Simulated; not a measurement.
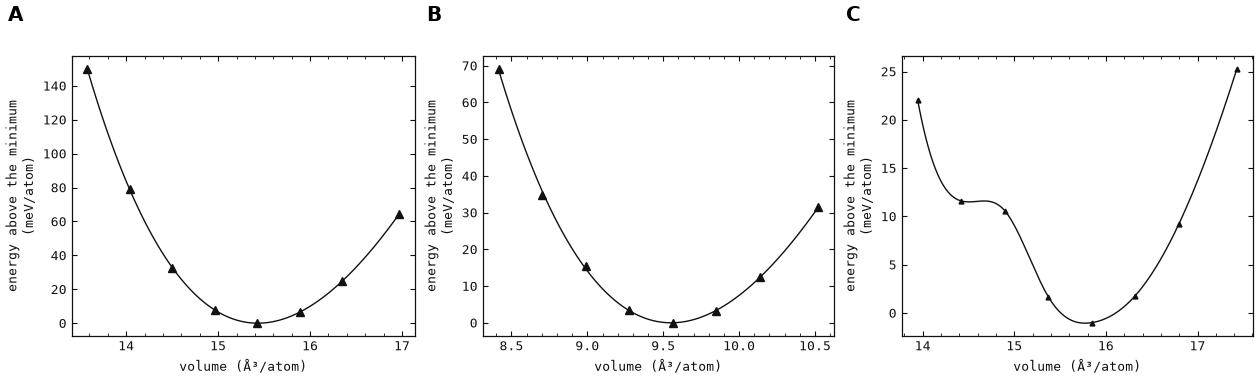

Each panel shows the energy above the minimum against volume for one of these solids: LiVS₂, P-3m1 (No. 164); Pd, P6_3/mmc (No. 194); VO, Fm-3m (No. 225).

Calculation: third-order Birch-Murnaghan fit to density functional energies at scaled volumes of the given relaxed cell, shape and atoms relaxed at each volume (as far as symmetry leaves them free); energies count from the fitted minimum; plane waves with PAW datasets, Γ-centred k mesh. Level: PBE, collinear spin.

Which panel belongs to which solid?

A is Pd (energy above the minimum from 0.0 meV/atom to 150.1 meV/atom, V0 15.43 Å³/atom, B0 165 GPa); B is VO (energy above the minimum from −0.1 meV/atom to 69.2 meV/atom, V0 9.552 Å³/atom, B0 125 GPa); C is LiVS₂ (energy above the minimum from −1.0 meV/atom to 25.3 meV/atom, V0 15.87 Å³/atom, B0 46.6 GPa).

For LiVS₂, limits of the calculation: another magnetic order may lie lower; poor fit; pressure derivative unusual; starting moments lost.

For Pd, limits of the calculation: starting moments lost.

For VO, limits of the calculation: another magnetic order may lie lower; starting moments lost.

Wall times, where recorded: PBE single point (7 runs, 2 atoms), 11 to 34 s each; PBE fixed-volume relaxation (14 runs, 2 to 4 atoms), 56 s to 4.3 min each; PBE cell relaxation (3 runs, 2 to 4 atoms), 71 s to 2.5 min each. They ran on one thread of various Arm Neoverse processors. This isn't a like-for-like benchmark. The hosts were shared with other jobs. The program was a development build.
